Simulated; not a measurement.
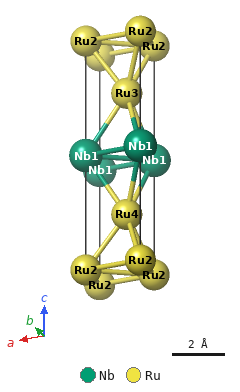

Solid NbRu₃ (built on the database_187 type), before the relaxation. The picture is a ball-and-stick view of the cell of the calculation, seen from a free direction.

Case: structure listed in a database for this formula (P-6m2, No. 187).

All numbers below come from DFT PBE, scalar-relativistic, plane waves, PAW.

Input
```yaml
crystal:
  lattice:
    - [2.7750604702, 0.0, 0.0]
    - [-1.3875302351, 2.4032728643, 0.0]
    - [0.0, 0.0, 9.013267]
  atoms:
    - { symbol: Nb, position: [0.0, 0.0, 0.5] }
    - { symbol: Ru, position: [0.0, 0.0, 0.0] }
    - { symbol: Ru, position: [0.33333333, 0.66666667, 0.764906] }
    - { symbol: Ru, position: [0.33333333, 0.66666667, 0.235094] }
basis:
  ecutwfc: 420
kpoints:
  mp_grid: { grid: [18, 18, 6] }
hamiltonian:
  xc: pbe
scf:
  occupations: { method: gaussian, width: 0.1 }
output:
  forces: true
  stress: true
  eigenvalues: true
relax:
  adjacent_minimum: "off"
  f_tol: 0.01
  max_steps: 80
  cell: { stress_tol: 0.05 }
```

Run as
```bash
dft run input.yaml --threads 1 --pin off --max-ram 2560MiB --backend cpu --events-out ev --progress --plain --runs-dir out
```

> Predict the outcome.

The largest moves relative to the cell, 0.009 Å, are those of Ru3 and Ru4. Ru4 goes along −c. Nb stays in place. The drawn cell changes as follows: a = b 2.775 → 2.760 Å (−0.5 %), c 9.013 → 8.999 Å (−0.2 %); the volume changes by −1.2 %. Some distances before and after: Ru2–Ru3 2.657 → 2.642 Å, Nb1–Nb1 2.775 → 2.760 Å, Ru2–Ru2 2.775 → 2.760 Å. The space group stays P-6m2 (No. 187). After 3 accepted moves (5 points after the start) the energy has fallen by 8.8 meV per cell of the calculation. Largest force component: 0.13 eV/Å at the start, 0.00042 eV/Å at the end. Pressure: −3.21 GPa at the start and 0.00 GPa at the end. The line search rejected the trial step at point 1 of the run, counted from 0. At 1 point the geometry stayed and the basis and grid were re-selected for the new cell (energy shift of 0.3 meV per cell of the calculation at most each time).

Cost: the PBE cell relaxation behind this (4 atoms in its input) needed 3 min (wall time) on one thread of Arm Neoverse V2, with a peak memory of 0.51 GiB. The host was shared with other jobs. The program was a development build.
